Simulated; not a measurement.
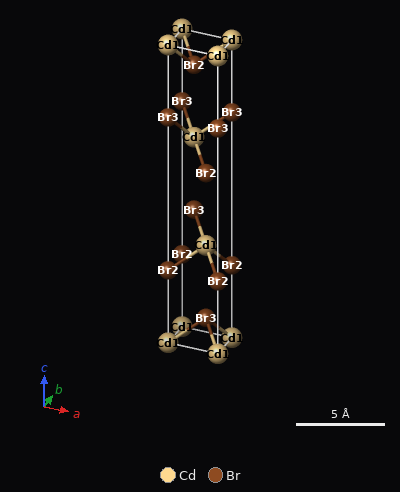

*The structure (ball-and-stick view of the cell 3 times as large as that of the calculation, set on its symmetry axes, seen slightly off an axis; atoms are numbered from 1 in the order of the input).*

Near neighbours in the crystal (not all of them lie inside the picture): Cd has 6 Br at 2.72 Å; Br has 3 Cd at 2.72 Å.

# Run report: CdBr2, phonon calculation

CdBr2 (R-3m, 3 atoms in the cell), computed with DFT, r2SCAN, PAW with the program's default frozen-core files, scalar-relativistic; harmonic phonons by finite displacements, no spin polarisation.

The structure derives from an entry of the Crystallography Open Database. It belongs to a series of runs on one base structure; here: zone-centre phonons by PAW under 7 GPa. Figures and captions count atoms from 1; the log counts them from 0 in places.

The program's output:
```
Engine: dft, aarch64-unknown-linux-gnu
Pseudopotentials: kind: paw
Pseudopotential: Cd, paw, valence charge 20, recommended cutoff 500 eV (meta_gga), Cd.paw
Pseudopotential: Br, paw, valence charge 7, recommended cutoff 500 eV (meta_gga), Br.paw
Functional definition: r2SCAN
  parameter k0 = 0.174
  parameter k1 = 0.065
  parameter a1 = 4.9479
  exchange = r2scan_x(k0 = k0, k1 = k1, a1 = a1)
  correlation = r2scan_c
Crystal: 3 atoms, lattice volume = 74.010 Å³
Basis set: ecut = 500 eV, 1845 PW (Γ), exchange–correlation on 240×240×240 points (125 copies of the dense FFT grid, shifted against one another)
Bands: 21, of which v1, the nominal top of the filled ones, is band 17 counted from 1 (16 counted from 0)
Symmetry: 12 space group operations
k-points: 32 of 216
Non-local potential: Cd, projectors of the file, l = 0: 3, l = 1: 2, l = 2: 2, l = 3: 1
Non-local potential: Br, projectors of the file, l = 0: 2, l = 1: 2, l = 2: 2
PAW form: soft (Blöchl's): semilocal exchange-correlation on the pseudo side does not see the compensation charge
PAW frozen core: Cd, regenerated for the run's functional (the file was generated under x = pbe(κ = 0.804, μ = 0.2195149727645171), c = pbe(β = 0.06672455060314922))
PAW frozen core: Br, regenerated for the run's functional (the file was generated under x = pbe(κ = 0.804, μ = 0.2195149727645171), c = pbe(β = 0.06672455060314922))
PAW one-centre angular grid: Cd, 590 points (default); XC on 160 Gauss nodes
PAW one-centre angular grid: Br, 302 points (default); XC on 160 Gauss nodes
Initial density: superposition of atomic densities (neutral atoms: chi_scale 0, normalization atom), corrected by the library's trained network
Initial wavefunctions: pseudopotential atomic-orbital guess
Functional: x = r2scan, c = r2scan; τ floored in thin density (d = 2e-4 eV/Å³)
SCF iter   1: F=—  HF=-13856.808171 eV  |F-HF|=—  |Δ(HF+E_count)|=         —  Δρ=5.18e-3  dr2=1.90e-2  dr2_τ=2.07e-2  ethr=1.77e-3  ⟨swp⟩=5.4  Hψ=2709  notcnv=0  defer=63
preconditioner: auto → Resta (q_TF=auto, 2.397 Å⁻¹)  ε∞=3.8  [insulator: Δε(μ)=3.514 eV  Ē_g=13.222 eV  n_scr=22 (ndim 8)  ℏωp=22.0 eV  f_vac=0.030  ε∞_Penn≈3.8]
SCF iter   2: F=—  HF=-13856.823299 eV  |F-HF|=—  |Δ(HF+E_count)|=   1.51e-2  Δρ=2.95e-3  dr2=5.78e-3  dr2_τ=5.88e-4  ethr=5.60e-5  ⟨swp⟩=2.1  Hψ=1338  notcnv=0  defer=64
SCF iter   3: F=—  HF=-13856.823912 eV  |F-HF|=—  |Δ(HF+E_count)|=   6.13e-4  Δρ=3.28e-4  dr2=6.07e-5  dr2_τ=5.00e-6  ethr=1.70e-5  ⟨swp⟩=2.2  Hψ=1020  notcnv=0  defer=64
SCF iter   4: F=—  HF=-13856.823957 eV  |F-HF|=—  |Δ(HF+E_count)|=   4.46e-5  Δρ=1.27e-4  dr2=9.82e-6  dr2_τ=8.44e-7  ethr=1.78e-7  ⟨swp⟩=2.3  Hψ=1226  notcnv=0  defer=64
SCF iter   5: F=—  HF=-13856.823944 eV  |F-HF|=—  |Δ(HF+E_count)|=   1.26e-5  Δρ=3.16e-5  dr2=8.54e-7  dr2_τ=3.13e-8  ethr=2.89e-8  ⟨swp⟩=2.5  Hψ=1248  notcnv=0  defer=34
SCF iter   6: F=—  HF=-13856.823976 eV  |F-HF|=—  |Δ(HF+E_count)|=   3.19e-5  Δρ=1.12e-5  dr2=9.64e-8  dr2_τ=9.61e-9  ethr=2.51e-9  ⟨swp⟩=2.4  Hψ=1160  notcnv=0
SCF iter   7: F=—  HF=-13856.823976 eV  |F-HF|=—  |Δ(HF+E_count)|=   1.03e-8  Δρ=2.53e-6  dr2=5.81e-9  dr2_τ=1.97e-10  ethr=2.83e-10  ⟨swp⟩=2.0  Hψ=1021  notcnv=0
SCF iter   8: F=—  HF=-13856.823976 eV  |F-HF|=—  |Δ(HF+E_count)|=   4.00e-9  Δρ=3.47e-7  dr2=1.07e-10  dr2_τ=7.90e-12  ethr=1.71e-11  ⟨swp⟩=2.1  Hψ=971  notcnv=0
SCF iter   9: F=-13856.823976 eV  HF=-13856.823976 eV  |F-HF|=0.00e0  |Δ(HF+E_count)|=  1.09e-10  Δρ=6.72e-8  dr2=3.02e-12  dr2_τ=1.83e-13  ethr=1.00e-12  ⟨swp⟩=7.1  Hψ=3391  notcnv=0
SCF 1 converged in 9 iterations: F = -13856.823976 eV  dr2 = 3.02e-12
  greatest PAW one-centre occupation: 1.002 electrons in one spin orbital (limit 2), on the Cd atom at site 0 (counted from 0), in its partial waves of l = 1
Initial density: handed on by an earlier stage of this run
Initial wavefunctions: those handed on with the density
iter 1 solved again at ethr=1.00e-12 eV; its pass at ethr=3.10e-3 eV (dr2=2.95e-12 eV) is discarded
SCF iter   1: F=—  HF=-13856.823976 eV  |F-HF|=—  |Δ(HF+E_count)|=         —  Δρ=6.71e-8  dr2=3.01e-12  dr2_τ=1.86e-13  ethr=1.00e-12  ⟨swp⟩=2.0  Hψ=3155  notcnv=0
preconditioner: auto → Resta (q_TF=auto, 2.397 Å⁻¹)  ε∞=3.8  [insulator: Δε(μ)=3.511 eV  Ē_g=13.201 eV  n_scr=22 (ndim 8)  ℏωp=22.0 eV  f_vac=0.032  ε∞_Penn≈3.8]
SCF iter   2: F=-13856.823976 eV  HF=-13856.823976 eV  |F-HF|=9.09e-12  |Δ(HF+E_count)|=  7.28e-12  Δρ=4.02e-8  dr2=1.06e-12  dr2_τ=4.16e-14  ethr=1.00e-12  ⟨swp⟩=4.0  Hψ=2061  notcnv=0
SCF 2 converged in 2 iterations: F = -13856.823976 eV  dr2 = 1.06e-12
Symmetry: 2 space group operations
k-points: 68 of 216 (time reversal used)
iter 1 solved again at ethr=1.75e-7 eV; its pass at ethr=3.10e-3 eV (dr2=5.94e-5 eV) is discarded
SCF iter   1: F=—  HF=-13856.823940 eV  |F-HF|=—  |Δ(HF+E_count)|=         —  Δρ=4.38e-5  dr2=2.62e-6  dr2_τ=1.63e-7  ethr=1.75e-7  ⟨swp⟩=3.0  Hψ=7122  notcnv=0  defer=136
SCF iter   2: F=—  HF=-13856.823959 eV  |F-HF|=—  |Δ(HF+E_count)|=   1.87e-5  Δρ=2.10e-5  dr2=6.65e-7  dr2_τ=3.28e-8  ethr=7.71e-9  ⟨swp⟩=2.0  Hψ=2144  notcnv=0  defer=70
SCF iter   3: F=—  HF=-13856.823959 eV  |F-HF|=—  |Δ(HF+E_count)|=   3.89e-9  Δρ=7.25e-6  dr2=7.48e-8  dr2_τ=4.74e-9  ethr=1.96e-9  ⟨swp⟩=2.6  Hψ=2123  notcnv=0  defer=70
SCF iter   4: F=—  HF=-13856.823959 eV  |F-HF|=—  |Δ(HF+E_count)|=   5.95e-9  Δρ=1.90e-6  dr2=3.69e-9  dr2_τ=1.99e-10  ethr=2.20e-10  ⟨swp⟩=2.4  Hψ=2221  notcnv=0  defer=70
SCF iter   5: F=—  HF=-13856.823959 eV  |F-HF|=—  |Δ(HF+E_count)|=   1.48e-9  Δρ=5.51e-7  dr2=1.97e-10  dr2_τ=1.23e-11  ethr=1.09e-11  ⟨swp⟩=2.1  Hψ=2293  notcnv=0  defer=70
SCF iter   6: F=—  HF=-13856.823959 eV  |F-HF|=—  |Δ(HF+E_count)|=  1.06e-10  Δρ=2.93e-7  dr2=4.60e-11  dr2_τ=2.62e-12  ethr=1.00e-12  ⟨swp⟩=2.6  Hψ=2725  notcnv=0  defer=70
SCF iter   7: F=-13856.823959 eV  HF=-13856.823959 eV  |F-HF|=3.64e-12  |Δ(HF+E_count)|=  3.64e-12  Δρ=4.60e-8  dr2=1.29e-12  dr2_τ=1.44e-13  ethr=1.00e-12  ⟨swp⟩=5.4  Hψ=7186  notcnv=0
SCF 3 converged in 7 iterations: F = -13856.823959 eV  dr2 = 1.29e-12
iter 1 solved again at ethr=5.84e-9 eV; its pass at ethr=3.10e-3 eV (dr2=1.98e-6 eV) is discarded
SCF iter   1: F=—  HF=-13856.823965 eV  |F-HF|=—  |Δ(HF+E_count)|=         —  Δρ=3.34e-5  dr2=1.26e-6  dr2_τ=7.73e-8  ethr=5.84e-9  ⟨swp⟩=4.0  Hψ=7721  notcnv=0  defer=128
preconditioner: auto → Resta (q_TF=auto, 2.397 Å⁻¹)  ε∞=3.8  [insulator: Δε(μ)=3.514 eV  Ē_g=13.203 eV  n_scr=22 (ndim 8)  ℏωp=22.0 eV  f_vac=0.032  ε∞_Penn≈3.8]
SCF iter   2: F=—  HF=-13856.823965 eV  |F-HF|=—  |Δ(HF+E_count)|=   2.31e-7  Δρ=1.77e-5  dr2=3.39e-7  dr2_τ=1.22e-8  ethr=3.71e-9  ⟨swp⟩=2.4  Hψ=1998  notcnv=0  defer=128
SCF iter   3: F=—  HF=-13856.823965 eV  |F-HF|=—  |Δ(HF+E_count)|=   2.73e-8  Δρ=3.95e-6  dr2=1.74e-8  dr2_τ=6.35e-10  ethr=9.97e-10  ⟨swp⟩=2.3  Hψ=1992  notcnv=0  defer=128
SCF iter   4: F=—  HF=-13856.823965 eV  |F-HF|=—  |Δ(HF+E_count)|=   4.68e-9  Δρ=1.07e-6  dr2=1.22e-9  dr2_τ=1.10e-10  ethr=5.11e-11  ⟨swp⟩=2.3  Hψ=2208  notcnv=0  defer=128
SCF iter   5: F=—  HF=-13856.823965 eV  |F-HF|=—  |Δ(HF+E_count)|=  4.18e-10  Δρ=2.99e-7  dr2=6.28e-11  dr2_τ=4.54e-12  ethr=3.59e-12  ⟨swp⟩=2.0  Hψ=2298  notcnv=0  defer=128
SCF iter   6: F=—  HF=-13856.823965 eV  |F-HF|=—  |Δ(HF+E_count)|=  3.46e-11  Δρ=1.28e-7  dr2=8.80e-12  dr2_τ=4.77e-13  ethr=1.00e-12  ⟨swp⟩=6.9  Hψ=7088  notcnv=0
SCF iter   7: F=-13856.823965 eV  HF=-13856.823965 eV  |F-HF|=3.64e-12  |Δ(HF+E_count)|=  5.46e-12  Δρ=3.87e-8  dr2=1.05e-12  dr2_τ=7.04e-14  ethr=1.00e-12  ⟨swp⟩=6.0  Hψ=6348  notcnv=0
SCF 4 converged in 7 iterations: F = -13856.823965 eV  dr2 = 1.05e-12
iter 1 solved again at ethr=1.00e-12 eV; its pass at ethr=3.10e-3 eV (dr2=2.77e-10 eV) is discarded
SCF iter   1: F=—  HF=-13856.823962 eV  |F-HF|=—  |Δ(HF+E_count)|=         —  Δρ=4.99e-7  dr2=1.05e-10  dr2_τ=5.24e-9  ethr=1.00e-12  ⟨swp⟩=3.6  Hψ=7711  notcnv=0  defer=72
preconditioner: auto → Resta (q_TF=auto, 2.397 Å⁻¹)  ε∞=3.8  [insulator: Δε(μ)=3.508 eV  Ē_g=13.199 eV  n_scr=22 (ndim 8)  ℏωp=22.0 eV  f_vac=0.032  ε∞_Penn≈3.8]
SCF iter   2: F=—  HF=-13856.823962 eV  |F-HF|=—  |Δ(HF+E_count)|=   1.18e-9  Δρ=2.51e-7  dr2=2.76e-11  dr2_τ=2.03e-12  ethr=1.00e-12  ⟨swp⟩=2.0  Hψ=2307  notcnv=0  defer=72
SCF iter   3: F=-13856.823962 eV  HF=-13856.823962 eV  |F-HF|=0.00e0  |Δ(HF+E_count)|=  9.09e-12  Δρ=5.09e-8  dr2=1.66e-12  dr2_τ=2.04e-13  ethr=1.00e-12  ⟨swp⟩=5.0  Hψ=6985  notcnv=0
SCF 5 converged in 3 iterations: F = -13856.823962 eV  dr2 = 1.66e-12
SCF converged after 2 iterations
Free energy (F): -13856.823976 eV
Harris-Foulkes:  -13856.823976 eV  (|F-HF|=9.09e-12)
Internal energy: -13856.823976 eV  (E = F + TS)
E sigma→0 (E₀):  -13856.823976 eV
Fermi energy:    6.141802 eV
--- Per-component energies (eV) ---
  E_band       = -537.964541
  E_kinetic    = 777.077056
  E_local      = -4744.378627  (includes V_loc(G=0)·N_el)
  E_nonlocal   = 176.980360
  E_hartree    = 2142.594307
  E_xc         = -671.071600
  E_vxc        = -475.643087  (∫ρ·V_xc dr)
  E_paw        = -8648.406277  (= ΣΔE_a)
  E_vpaw       = -585.322769  (= ΣTr[D̂ρ^β])
  E_aug_tail   = 0.000006  (compensation charges beyond the density's cutoff)
  E_vtau       = 28.133883  (kinetic-family band-sum trace: ∫τ·v_τ [+ j·A + Jᵃ·Aᵃ] dr)
  E_ewald      = -2888.738044
  E_core_change = -0.881158  (= ΣΔE_core)
  E_smearing   = -0.000000  (= −TS)
  E_closure    = -0.000000  (closes the sum)
  Σ components = -13856.823976   (vs F -13856.823976, Δ=0.00e0)
--- Forces (eV/Å), atoms counted from 1 ---
  atom   1  Cd    -0.00000000     0.00000000    -0.00000000
  atom   2  Br    -0.00000000    -0.00000000     0.00112256
  atom   3  Br     0.00000000     0.00000000    -0.00112256
  max |Σ_I F_I| component: 9.25e-18 eV/Å
--- Band table (eV; the first three rows and the last of 32) ---
  k-point 0: bands = ["-97.6719", "-57.8546", "-57.8546", "-57.8418", "-8.9532", "-7.9635", "-1.5113", "-1.5113", "-1.4017", "-1.1367", "-1.1367", "1.7899", "5.4882", "5.4882", "5.6762", "5.6762", "5.8424", "9.6526", "11.8998", "14.7154", "14.7154"]
  k-point 1: bands = ["-97.6719", "-57.8550", "-57.8547", "-57.8417", "-8.7929", "-7.9629", "-1.4686", "-1.4514", "-1.3099", "-1.1585", "-1.1355", "1.9865", "4.3571", "4.7263", "5.2525", "5.5484", "5.9173", "10.6919", "12.8326", "13.8993", "15.2389"]
  k-point 2: bands = ["-97.6719", "-57.8558", "-57.8549", "-57.8417", "-8.4312", "-7.9695", "-1.4328", "-1.3908", "-1.2227", "-1.0821", "-1.0724", "2.3831", "3.1003", "3.5559", "4.7705", "5.3541", "5.3882", "11.1085", "13.1330", "14.6638", "15.6045"]
  k-point 31: bands = ["-97.6719", "-57.8546", "-57.8546", "-57.8418", "-8.5184", "-8.4864", "-1.5050", "-1.5050", "-1.3200", "-1.1360", "-1.1360", "3.0012", "3.7406", "5.1509", "5.1509", "6.0002", "6.0002", "11.4086", "12.2180", "15.2605", "15.2605"]
--- Phonons: 3 displaced members + reference (amplitude 0.0025 Å, Σ member SCF iterations 17) ---
  symmetry images taken by strict's conditions (phonons.symmetry_images: auto; settled by no image being taken that strict refuses)
  ASR residual: 1.106e-3 → 0.000e0 eV/Å²; symmetrization residual: 1.278e-4 eV/Å²
  largest component of a force at the reference: 1.1e-3 eV/Å
  ASR residual per site (eV/Å²): 1.11e-3 1.52e-4 1.52e-4
  Γ frequencies (cm⁻¹): 0.00 0.00 0.00 101.01 101.01 134.20 134.20 182.70 182.75
  density of states and harmonic sums: on the 19×19×19 q-mesh, interpolated from the force constants of a 1×1×1 supercell (no non-analytic term)
  largest difference from the sums on the solved wave vectors: F 6.24e-1 eV, S 8.83e-4 and C_V 2.58e-4 eV/K
  zero-point energy: 0.061954 eV/cell   skipped modes (ω ≤ 0): 3   left out of the sums: 4.86e-5 of the cell's modes: C_V's classical limit lies that fraction below 3 k_B per atom; for a crystal, a wire or a layer, F and S can be off by more, and a phonons.interpolated_qmesh denser along its periods is the remedy for the sampling
```

The run was set up as follows.

Input file:
```yaml
crystal:
  lattice:
    - [1.91263120172, 1.10425813917, 5.84030703987]
    - [-1.91263120172, 1.10425813917, 5.84030703987]
    - [0.0, -2.20851627834, 5.84030703987]
  atoms:
    - { symbol: Cd, position: [0.0, 0.0, 0.0] }
    - { symbol: Br, position: [0.243166939487, 0.243166939487, 0.243166939487] }
    - { symbol: Br, position: [0.756833060513, 0.756833060513, 0.756833060513] }
kpoints:
  mp_grid: { grid: [6, 6, 6] }
scf:
  occupations: { method: fixed }
hamiltonian:
  xc: r2scan
  pseudopotentials: { kind: paw }
phonons:
  supercell: [1, 1, 1]
```

Launch command:
```bash
dft run input.yaml --threads 1 --pin off --max-ram 3072MiB --backend cpu --events-out ev --progress --plain --runs-dir out
```

Results in brief:

| quantity | value |
| --- | --- |
| outcome | converged |
| space group (tolerance 0.01 Å) | R-3m (166) |
| electrons treated | 34 |
| free energy | −13856.8240 eV |
| Fermi energy | 6.142 eV |
| gap on the k-point mesh | 3.51 eV |
| largest force (length of the vector) | 0.001 eV/Å |
| hardware | 1 thread of Arm Neoverse V1, 24 GiB of memory available, shared host |
| wall time | 99 s |
| peak memory | 1.4 GiB |
